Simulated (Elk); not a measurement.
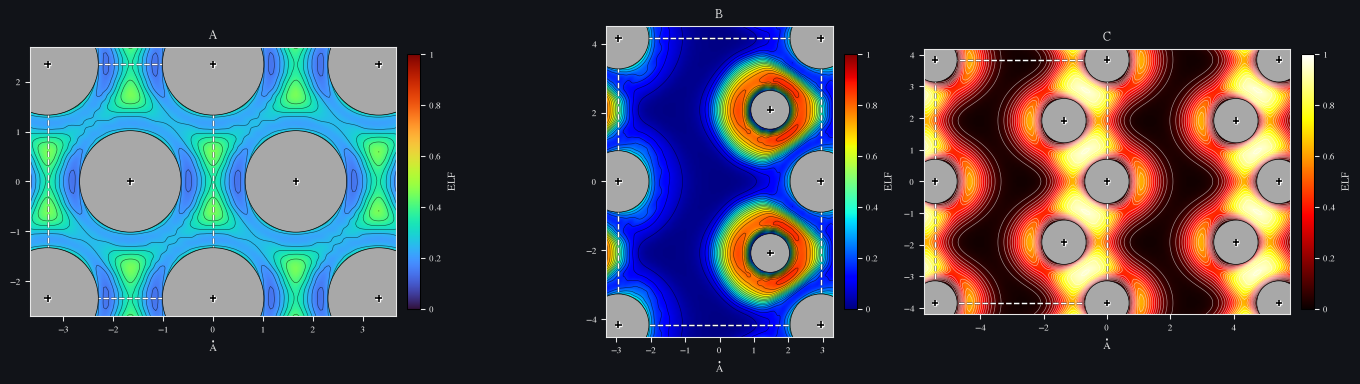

The electron localisation function of 3 systems, each on a plane through atoms (crosses mark nuclei in the plane; grey discs cover the cores).

All numbers below come from DFT, PBE, all-electron APW+lo, Dirac cores, scalar-relativistic bands (Elk 11.2.3 (patched build)).

System 1: Nb, the (011̄) plane of the conventional cell. Space group Im-3m; a structure from a database of computed crystals, not necessarily the ambient phase.

System 2: Si, the (110) plane of the conventional cell. Space group Fd-3m.

```xyz
8
Lattice="5.4309 0.0000 0.0000 0.0000 5.4309 0.0000 0.0000 0.0000 5.4309" Properties=species:S:1:pos:R:3 pbc="T T T"
Si    0.0000    0.0000    0.0000
Si    2.7155    2.7155    0.0000
Si    2.7155    0.0000    2.7155
Si    0.0000    2.7155    2.7155
Si    1.3577    1.3577    1.3577
Si    4.0732    4.0732    1.3577
Si    4.0732    1.3577    4.0732
Si    1.3577    4.0732    4.0732
```

System 3: CdS, the (110) plane of the conventional cell. Space group F-43m; a structure from a database of computed crystals, not necessarily the ambient phase.

```
CELL_PARAMETERS angstrom
5.88591 0.00000 0.00000
0.00000 0.00000 -5.88591
0.00000 5.88591 0.00000
ATOMIC_POSITIONS crystal
Cd 0.50000 0.50000 0.00000
Cd 0.00000 0.50000 0.50000
Cd 0.00000 0.00000 0.00000
Cd 0.50000 0.00000 0.50000
S 0.75000 0.75000 0.25000
S 0.25000 0.75000 0.75000
S 0.25000 0.25000 0.25000
S 0.75000 0.25000 0.75000
```

Q: Which map belongs to which system?

A: Panel A is system 1, Nb: the plane holds Nb. Nb–Nb (2.87 Å): the ELF is about 0.25 at the midpoint: no localised pair shows between them. Panel B is system 3, CdS: the plane holds Cd and S. Cd–S (2.55 Å): the ELF peaks at about 0.85 in the valence shell of S, 0.9 Å from its nucleus, and drops to about 0.15 between the two atoms. Panel C is system 2, Si: the plane holds Si. Si–Si (2.35 Å): the ELF peaks at about 0.95 between the atoms (localised, covalent bonding).

Time and hardware: 3 timed runs behind this took 34 s to 2 min of wall time each, on one thread of Arm Neoverse N1. Launch command: `OMP_NUM_THREADS=1 elk`. The hosts were shared, so the times are rough.
